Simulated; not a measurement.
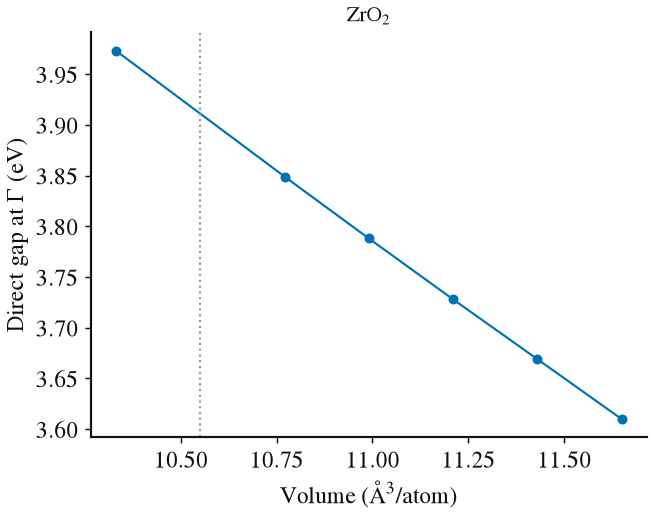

Direct gap at Γ. One run is left out (dotted line).

System: fluorite-type ZrO₂, space group Fm-3m, 3 atoms in the primitive cell. The cell is scaled uniformly. Level of theory: LDA, all-electron LAPW, no spin polarisation, no spin-orbit coupling, 9×9×9 k mesh.

| volume | Γ (eV) | pressure (GPa) |
| --- | --- | --- |
| 10.33 Å³/atom | 3.97 | 6.9 |
| 10.77 Å³/atom | 3.85 | −4.6 |
| 10.99 Å³/atom | 3.79 | −9.4 |
| 11.21 Å³/atom | 3.73 | −13.8 |
| 11.43 Å³/atom | 3.67 | −17.7 |
| 11.65 Å³/atom | 3.61 | −21.2 |

> Estimate the values at 10.55 Å³/atom.

A fit through the other points against the logarithm of the volume gives 3.91 eV at Γ (a straight line). The run itself gives 3.91 eV, within 0.01 eV of the estimate.

> What is the deformation potential dE/d ln V?

A straight line against ln V has a slope of −3.0 eV at Γ.

The smallest gap over all k points computed is 3.46, 3.41, 3.35, 3.30, 3.24, 3.19 and 3.14 eV in turn; it lies up to 0.51 eV under the lowest value plotted. LDA, GGA and most meta-GGA functionals understate gaps. The usual form of ZrO2 is monoclinic (baddeleyite). A mesh with an odd division misses points of the zone boundary, where a smaller gap can lie.

Timing: 7 timed runs behind this (LDA single point; inputs of 3 atoms) took 6.1 to 6.7 s of wall time each (median 6.3 s), on 2 threads of Arm Neoverse V1. Launch command: `dft run input.yaml --threads 2 --pin off --max-ram 6144MiB --backend cpu --events-out ev --progress --plain --runs-dir out`. The hosts were shared with other jobs. The program was a development build.
